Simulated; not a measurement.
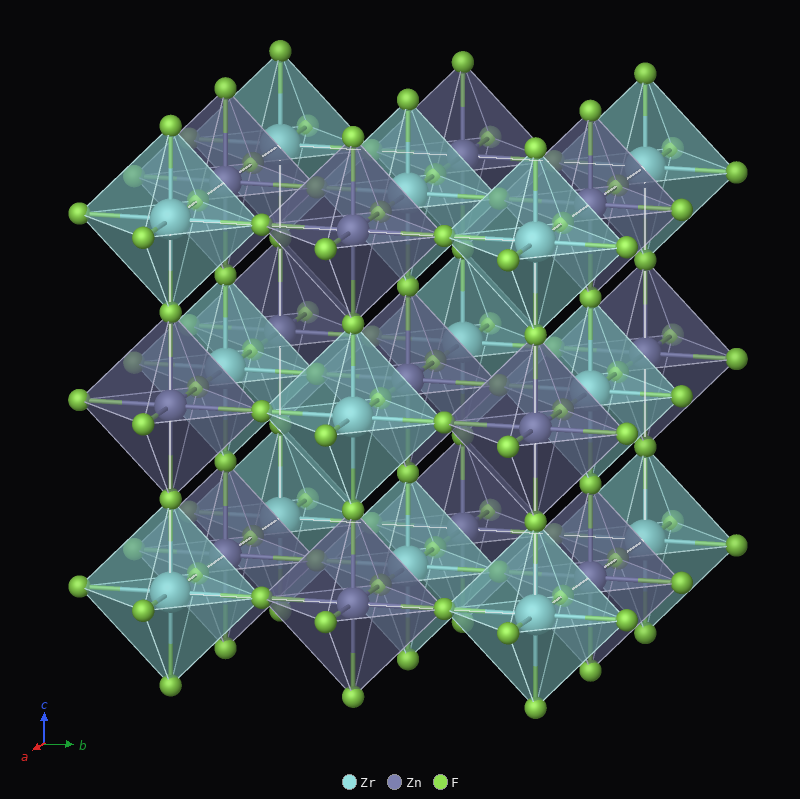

Polyhedral representation of a periodic structure, projected slightly off an axis. The outline marks the conventional unit cell. Some atoms of the next cells are drawn as well.

ZrZnF6, space group Fm-3m (No. 225), a = 8.054 Å, b = 8.054 Å, c = 8.054 Å, α = 90.00°, β = 90.00°, γ = 90.00°. Starting structure: a structure listed in the Materials Project. Earlier steps of the study, as a rule a relaxation of our own, may have changed the cell and positions, so they can lie some per cent off the listed ones. A calculation with the program used it as input.

This one geometry was computed with an electronic-structure code (DFT, plane waves, PAW) at five levels of theory: PBE0, r2SCAN, HSE06, PBE with spin-orbit coupling and PBE. It was relaxed beforehand with r2SCAN.

Q: Which level gives the highest pressure at this volume, and what does that say about its equilibrium volume?

A: Highest: PBE with spin-orbit coupling (3.0 GPa) and PBE (3.0 GPa), which points to the largest equilibrium volume. Lowest, with the smallest volume: PBE0 (0.2 GPa), r2SCAN (0.0 GPa) and HSE06 (0.3 GPa). Levels within 0.5 GPa of each other can't be told apart.

Q: How does the band gap change with the level of theory?

A: PBE with spin-orbit coupling: a gap of 6.22 eV, direct; PBE: a gap of 6.26 eV, direct; r2SCAN: a gap of 6.80 eV, direct; HSE06: a gap of 8.69 eV, direct; PBE0: a gap of 9.48 eV, direct.

Q: Collect the results in a table.

A:
| level | cutoff (eV) | k-mesh of the run's cell | gap (eV) | pressure (GPa) |
| --- | --- | --- | --- | --- |
| PBE0 | 420 | 4×4×4 | 9.48 | 0.2 |
| r2SCAN | 500 | 6×6×6 | 6.80 | 0.0 |
| HSE06 | 420 | 4×4×4 | 8.69 | 0.3 |
| PBE with spin-orbit coupling | 420 | 6×6×6 | 6.22 | 3.0 |
| PBE | 420 | 6×6×6 | 6.26 | 3.0 |

Gaps are taken on the k-mesh, the band path or extra points of each run.

Run times: 5 timed runs behind this (inputs of 8 atoms) needed 3.6 to 89 s of wall time each (median 19 s), on 4 threads of Arm Neoverse V1. For example: PBE band structure, 3.6 s; r2SCAN single point, 4.7 s; HSE06 single point, 83 s; PBE0 single point, 89 s. Launch command: `dft run input.yaml --threads 4 --pin off --max-ram 5529MiB --backend cpu --events-out ev --progress --plain --runs-dir out`. This isn't a like-for-like benchmark. The hosts were shared, and the program was a development build.
